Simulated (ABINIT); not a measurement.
CoO: hubbard response calculation (part 3 of 3)

Continued. System: CoO (P1, 4 atoms in the cell). Method: Kohn-Sham DFT of a periodic cell, PBEsol, DFT+U, unnamed-code PAW PBE default generated set, frozen core, spin-polarised (ABINIT 10.8.3); cutoff 380.96 eV, 5×5×3 k-mesh, fermi-dirac of 0.05 eV, collinear spins. The structure derives from an entry of the Crystallography Open Database. Some settings of this run were made unusual or wrong on purpose.

Geometry of the input (Å; fractional positions):
```
0.0000  -2.1315  -2.1315
-2.1315  0.0000  -2.1315
2.1315  2.1315  -4.2630
Co 0.4963  0.4668  0.5274
Co 0.9963  0.9668  0.0274
O  0.7537  0.7832  0.7226
O  0.2537  0.2832  0.2226
```

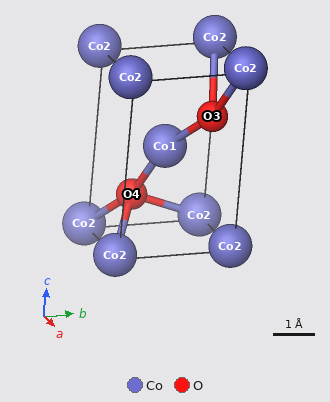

*The structure as given in the input (ball-and-stick view of the cell of the calculation, seen slightly off an axis; atoms are numbered from 1 in the order of the input). An atom can appear more than once, as a periodic image.*

**Output, continued**
```
     iter   Etot(hartree)      deltaE(h)  residm     nres2   difmagsph maxmagsph
 ETOT  1  -324.69960645364    -3.247E+02 1.861E-06 1.066E+00 2.731E+00 2.731E+00
 ETOT  2  -324.72794283497    -2.834E-02 6.456E-04 5.287E+01 1.053E+00 3.485E+00
 ETOT  3  -324.69905269827     2.889E-02 3.456E-03 1.025E-01 8.861E-01 2.598E+00
 ETOT  4  -324.69932759649    -2.749E-04 1.128E-04 1.928E-03 4.132E-02 2.583E+00
 ETOT  5  -324.69932689709     6.994E-07 1.728E-05 3.419E-03 1.240E-02 2.592E+00
 ETOT  6  -324.69932608485     8.122E-07 5.022E-06 2.980E-03 1.718E-03 2.592E+00
 ETOT  7  -324.69932688530    -8.005E-07 3.744E-06 5.992E-03 1.799E-02 2.578E+00
 ETOT  8  -324.69932572136     1.164E-06 2.837E-06 1.872E-05 1.079E-02 2.585E+00

 At SCF step    8       nres2   =  1.87E-05 < tolvrs=  1.00E-03 =>converged.

 Cartesian components of stress tensor (hartree/bohr^3)
  sigma(1 1)= -1.05891213E-04  sigma(3 2)= -3.38681049E-05
  sigma(2 2)=  3.83879423E-04  sigma(3 1)= -7.41650401E-05
  sigma(3 3)=  4.64198497E-04  sigma(2 1)=  1.12711919E-04

--- !ResultsGS
iteration_state: {dtset: 2, }
comment   : Summary of ground state results
lattice_vectors:
- [  0.0000000,  -4.0279512,  -4.0279512, ]
- [ -4.0279512,   0.0000000,  -4.0279512, ]
- [  4.0279512,   4.0279512,  -8.0559025, ]
lattice_lengths: [   5.69638,    5.69638,    9.86643, ]
lattice_angles: [ 73.221,  73.221,  60.000, ] # degrees, (23, 13, 12)
lattice_volume:   2.6140423E+02
convergence: {deltae:  1.164E-06, res2:  1.872E-05, residm:  2.837E-06, diffor: null, }
etotal    :  -3.24699326E+02
entropy   :   0.00000000E+00
fermie    :   3.04990892E-01
cartesian_stress_tensor: # hartree/bohr^3
- [ -1.05891213E-04,   1.12711919E-04,  -7.41650401E-05, ]
- [  1.12711919E-04,   3.83879423E-04,  -3.38681049E-05, ]
- [ -7.41650401E-05,  -3.38681049E-05,   4.64198497E-04, ]
pressure_GPa:  -7.2786E+00
xred      :
- [  4.9632E-01,   4.6678E-01,   5.2736E-01, Co]
- [  9.9632E-01,   9.6678E-01,   2.7365E-02, Co]
- [  7.5368E-01,   7.8322E-01,   7.2264E-01,  O]
- [  2.5368E-01,   2.8322E-01,   2.2264E-01,  O]
cartesian_forces: # hartree/bohr
- [ -1.63151925E-02,   3.57740180E-04,  -8.67728657E-04, ]
- [ -1.60474756E-02,   5.91109809E-04,  -1.09796360E-03, ]
- [  1.61176421E-02,  -5.63318987E-04,   1.09012038E-03, ]
- [  1.62450261E-02,  -3.85531003E-04,   8.75571880E-04, ]
force_length_stats: {min:   1.60958507E-02, max:   1.63421675E-02, mean:   1.62188686E-02, }
...

 Integrated electronic and magnetization densities in atomic spheres:
 ------------------------------------------------------------------------------------------------------------
 Radius=ratsph(iatom), smearing ratsm=  0.0000. Diff(up-dn)=approximate z local magnetic moment.
    Atom    Radius    up_density   dn_density  Total(up+dn)  Diff(up-dn)
    1 Co   2.62861     9.749331     7.164424     16.913755     2.584907
    2 Co   2.62861     9.744946     7.177786     16.922732     2.567160
    3  O   1.79524     3.020344     2.676601      5.696945     0.343744
    4  O   1.79524     3.020284     2.675605      5.695889     0.344678
 ------------------------------------------------------------------------------------------------------------
  Sum:                25.534905    19.694416     45.229321     5.840489
 Total magnetization (from the atomic spheres):                5.840489
 Total magnetization (exact up - dn):                          5.824171

 ---------- DFT+U DATA ---------------------------------------------------

 ====== For Atom     1, occupations for correlated orbitals. lpawu =   2

 Atom   1. Occ. for lpawu and for spin  1 =   4.84008
 Atom   1. Occ. for lpawu and for spin  2 =   2.34782
 => On atom   1,  local Mag. for lpawu is       -2.492254

 == Occupation matrix for correlated orbitals:

 Occupation matrix for spin  1
     0.96875    0.00020   -0.00100    0.00003    0.00002
     0.00020    0.96712   -0.00032   -0.00023    0.00071
    -0.00100   -0.00032    0.97494   -0.00019    0.00445
     0.00003   -0.00023   -0.00019    0.96878   -0.00100
     0.00002    0.00071    0.00445   -0.00100    0.96050

 Occupation matrix for spin  2
     0.62582    0.00900   -0.02623    0.01559    0.00096
     0.00900    0.60676    0.00085   -0.02055    0.00430
    -0.02623    0.00085    0.24869   -0.00154   -0.00671
     0.01559   -0.02055   -0.00154    0.60855   -0.00897
     0.00096    0.00430   -0.00671   -0.00897    0.25801

 ====== For Atom     2, occupations for correlated orbitals. lpawu =   2

 Atom   2. Occ. for lpawu and for spin  1 =   4.83951
 Atom   2. Occ. for lpawu and for spin  2 =   2.36395
 => On atom   2,  local Mag. for lpawu is       -2.475558

 == Occupation matrix for correlated orbitals:

 Occupation matrix for spin  1
     0.96869    0.00022   -0.00101    0.00004    0.00001
     0.00022    0.96705   -0.00033   -0.00025    0.00072
    -0.00101   -0.00033    0.97489   -0.00020    0.00454
     0.00004   -0.00025   -0.00020    0.96872   -0.00102
     0.00001    0.00072    0.00454   -0.00102    0.96015

 Occupation matrix for spin  2
     0.63026    0.00777   -0.02583    0.01463    0.00114
     0.00777    0.61142    0.00127   -0.01932    0.00409
    -0.02583    0.00127    0.24948   -0.00088   -0.00675
     0.01463   -0.01932   -0.00088    0.61375   -0.00866
     0.00114    0.00409   -0.00675   -0.00866    0.25904

 ---------- calculate U, (J) start ----------

 All pawujat  ok and equal to   1
 macro_uj=1 and nspden=2: standard determination of Hubbard U-parameter

*********************************************************************
************************  Linear Response U  ************************

 Info printed for perturbed atom:    1

  Perturbations           Occupations
 --------------- -----------------------------
    alpha [eV]     Unscreened      Screened
 --------------- -----------------------------
   0.0000000000   7.2017835462   7.2017835462
   0.1000000000   7.1271121103   7.1883746510

                    Scalar response functions:
                    Chi0 [eV^-1]:     -1.65937
                    Chi [eV^-1]:      -0.13409

 The scalar U from the two-point regression scheme is   6.85510 eV.
*********************************************************************
*********************************************************************
Note: For more reliable linear regressions of the response
matrices, it is advised that you have more than two points.
See the LRUJ protocol for more information.

 URES      ii    nat       r_max    U(J)[eV]   U_ASA[eV]   U_inf[eV]
 URES       1      2     5.69640     3.39749     3.29308     3.14952
 URES       2     16    11.39280     6.38776     6.19145     5.92154
 URES       3     54    17.08910     6.68270     6.47733     6.19496
 URES       4    128    22.78550     6.75006     6.54262     6.25740
 URES       5    250    28.48190     6.77140     6.56330     6.27718

 ---------- calculate U, (J) end --------------

================================================================================

 ----iterations are completed or convergence reached----

 Mean square residual over all n,k,spin=   69.036E-09; max=  28.369E-07
 reduced coordinates (array xred) for    4 atoms
       0.496319500000      0.466778000000      0.527364720000
       0.996319500000      0.966778000000      0.027364720000
       0.753680500000      0.783222000000      0.722635280000
       0.253680500000      0.283222000000      0.222635280000
 rms dE/dt=  5.1155E-02; max dE/dt=  6.9441E-02; dE/dt below (all hartree)
    1      -0.002008173827     -0.069083048913      0.057580778313
    2      -0.001995547476     -0.068932073486      0.053707676006
    3       0.002167965204      0.069440947647     -0.053574875517
    4       0.002019895644      0.069089853291     -0.056532475161

 cartesian coordinates (angstrom) at end:
    1      0.12914059359111     0.06617288638445    -4.30099811967753
    2     -2.00235940494178    -2.06532711214844    -4.30099811965107
    3     -0.12914059359111    -0.06617288638445    -6.35650187305306
    4     -0.12914059359111    -0.06617288638445    -2.09350187596082

 cartesian forces (hartree/bohr) at end:
    1     -0.01631519251487     0.00035774018030    -0.00086772865682
    2     -0.01604747562952     0.00059110980898    -0.00109796360210
    3      0.01611764207294    -0.00056331898674     0.00109012037876
    4      0.01624502607145    -0.00038553100254     0.00087557188016
 frms,max,avg= 9.3641295E-03 1.6315193E-02   2.821E-06 -1.776E-05  2.919E-05 h/b

 cartesian forces (eV/Angstrom) at end:
    1     -0.83896093095784     0.01839573970294    -0.04462040157254
    2     -0.82519437520537     0.03039608850376    -0.05645955847217
    3      0.82880247879591    -0.02896702696665     0.05605624371212
    4      0.83535282736730    -0.01982480124005     0.04502371633260
 frms,max,avg= 4.8152290E-01 8.3896093E-01   1.451E-04 -9.131E-04  1.501E-03 e/A
 length scales=  1.000000000000  1.000000000000  1.000000000000 bohr
              =  0.529177210544  0.529177210544  0.529177210544 angstroms
 Fermi (or HOMO) energy (hartree) =   0.30499   Average Vxc (hartree)=  -0.45794
 Magnetization (Bohr magneton)=  5.82417210E+00
 Total spin up =  2.59120861E+01   Total spin down =  2.00879139E+01
 Eigenvalues (hartree) for nkpt=  38  k points, SPIN UP:
 kpt#   1, nband= 29, wtk=  0.01333, kpt=  0.0000  0.0000  0.0000 (reduced coord)
  -3.24745   -3.24259   -1.90389   -1.90293   -1.90141   -1.89909   -1.89811   -1.89671
  -0.44758   -0.40339   -0.00350    0.06835    0.07533    0.11907    0.13402    0.14015
   0.18918    0.18972    0.21606    0.21829    0.23236    0.23711    0.23761    0.25058
   0.30628    0.31317    0.32649    0.48674    0.61983
      occupation numbers for kpt#   1
   1.00000    1.00000    1.00000    1.00000    1.00000    1.00000    1.00000    1.00000
   1.00000    1.00000    1.00000    1.00000    1.00000    1.00000    1.00000    1.00000
   1.00000    1.00000    1.00000    1.00000    1.00000    1.00000    1.00000    1.00000
   0.33092    0.01154    0.00001    0.00000    0.00000
 prteigrs : prtvol=0 or 1, do not print more k-points.

 Eigenvalues (hartree) for nkpt=  38  k points, SPIN DOWN:
 kpt#   1, nband= 29, wtk=  0.01333, kpt=  0.0000  0.0000  0.0000 (reduced coord)
  -3.13849   -3.13449   -1.79723   -1.79622   -1.79522   -1.79298   -1.79233   -1.79132
  -0.42741   -0.38160    0.01911    0.11443    0.12256    0.16401    0.17453    0.17914
   0.26482    0.28031    0.29742    0.29895    0.30397    0.31632    0.31636    0.33492
   0.35158    0.39451    0.40183    0.50259    0.65180
      occupation numbers for kpt#   1
   1.00000    1.00000    1.00000    1.00000    1.00000    1.00000    1.00000    1.00000
   1.00000    1.00000    1.00000    1.00000    1.00000    1.00000    1.00000    1.00000
   1.00000    1.00000    0.98403    0.96391    0.63517    0.00209    0.00205    0.00000
   0.00000    0.00000    0.00000    0.00000    0.00000
 prteigrs : prtvol=0 or 1, do not print more k-points.

--- !EnergyTerms
iteration_state     : {dtset: 2, }
comment             : Components of total free energy in Hartree
kinetic             :  4.54580886607534E+01
hartree             :  1.04464739283601E+02
xc                  : -1.66528642644269E+01
Ewald energy        : -2.11513704244817E+02
psp_core            :  9.32693598472722E+00
local_psp           : -2.63714560577097E+02
PAW spherical_terms :  7.90736771612018E+00
internal            : -3.24723997441139E+02
'-kT*entropy'       : -2.04850047025558E-03
total_energy        : -3.24726045941609E+02
total_energy_eV     : -8.83624586024730E+03
...

--- !EnergyTermsDC
iteration_state     : {dtset: 2, }
comment             : '"Double-counting" decomposition of free energy'
band_energy         : -3.19760406914659E+01
Ewald energy        : -2.11513704244817E+02
psp_core            :  9.32693598472722E+00
xc_dc               : -9.96043660915315E+01
PAW spherical_terms :  9.06989782219834E+00
internal            : -3.24697277220889E+02
'-kT*entropy'       : -2.04850047025558E-03
total_energy_dc     : -3.24699325721360E+02
total_energy_dc_eV  : -8.83551876601351E+03
...

--- !EnergyTermsWithPAWCore
iteration_state     : {dtset: 2, }
comment             : 'Components of total free energy, including PAW core contributions'
Total energy        : -2.91254079046545E+03
Total energy DC     : -2.91251407024520E+03
Total energy (eV)   : -7.92542724065301E+04
Total energy DC (eV): -7.92535453122963E+04
...

 Cartesian components of stress tensor (hartree/bohr^3)
  sigma(1 1)= -1.05891213E-04  sigma(3 2)= -3.38681049E-05
  sigma(2 2)=  3.83879423E-04  sigma(3 1)= -7.41650401E-05
  sigma(3 3)=  4.64198497E-04  sigma(2 1)=  1.12711919E-04

-Cartesian components of stress tensor (GPa)         [Pressure= -7.2786E+00 GPa]
- sigma(1 1)= -3.11542705E+00  sigma(3 2)= -9.96434047E-01
- sigma(2 2)=  1.12941225E+01  sigma(3 1)= -2.18201081E+00
- sigma(3 3)=  1.36571913E+01  sigma(2 1)=  3.31609914E+00

== END DATASET(S) ==============================================================
================================================================================

 -outvars: echo values of variables after computation  --------
            acell      1.0000000000E+00  1.0000000000E+00  1.0000000000E+00 Bohr
           etotal1    -3.2475225755E+02
           etotal2    -3.2469932572E+02
            fcart1    -1.5508551032E-02  7.6503256994E-04 -1.0808816557E-03
                      -1.6502983825E-02  5.5198978399E-04 -1.0661408057E-03
                       1.5972085570E-02 -3.0707889818E-04  6.2043959906E-04
                       1.6039449287E-02 -1.0099434557E-03  1.5265828623E-03
            fcart2    -1.6315192515E-02  3.5774018030E-04 -8.6772865682E-04
                      -1.6047475630E-02  5.9110980898E-04 -1.0979636021E-03
                       1.6117642073E-02 -5.6331898674E-04  1.0901203788E-03
                       1.6245026071E-02 -3.8553100254E-04  8.7557188016E-04
            rprim      0.0000000000E+00 -4.0279512346E+00 -4.0279512346E+00
                      -4.0279512346E+00  0.0000000000E+00 -4.0279512346E+00
                       4.0279512346E+00  4.0279512346E+00 -8.0559024693E+00
           strten1    -2.0744815407E-05  4.5525703307E-04  5.2620757033E-04
                      -3.1822726532E-05 -7.2279722052E-05  1.0941838572E-04
           strten2    -1.0589121317E-04  3.8387942264E-04  4.6419849708E-04
                      -3.3868104861E-05 -7.4165040113E-05  1.1271191878E-04
           xangst      1.2914059359E-01  6.6172886384E-02 -4.3009981197E+00
                      -2.0023594049E+00 -2.0653271121E+00 -4.3009981197E+00
                      -1.2914059359E-01 -6.6172886384E-02 -6.3565018731E+00
                      -1.2914059359E-01 -6.6172886384E-02 -2.0935018760E+00
             xred      4.9631950000E-01  4.6677800000E-01  5.2736472000E-01
                       9.9631950000E-01  9.6677800000E-01  2.7364720000E-02
                       7.5368050000E-01  7.8322200000E-01  7.2263528000E-01
                       2.5368050000E-01  2.8322200000E-01  2.2263528000E-01
 Calculation completed.
```

**File lruj.log**
```
.Version 10.8.3 of LRUJ
--------------------------------------------------------|---------------------------------------
 Linear:        -1.6462621    -0.1363030     6.7291593  |    0.0007565    0.0001278    0.0068861
*************************************************************************************************
*************************************************************************************************
```

**What the run reported**

```csv
quantity,value
outcome,converged
space group (tolerance 0.01 Å),P1 (1)
electrons treated,46
free energy,−8836.2383 eV
Fermi energy,8.270 eV
gap on the k-point mesh,none (metallic)
net moment of the cell,5.80 μB
pressure,−7.84 GPa
largest force (length of the vector),0.826 eV/Å
hardware,"1 thread of Arm Neoverse V1, 112 GiB of memory available, shared host"
wall time,13 min
peak memory,0.39 GiB
```

Some settings of this run were drawn to be unusual or wrong (tolvrs set to 0.001 (from 1e-09)). It converged; results that depend on the unusual settings are not reference values. Points of doubt noted for this run: cell small for linear response; PAW spheres overlap.
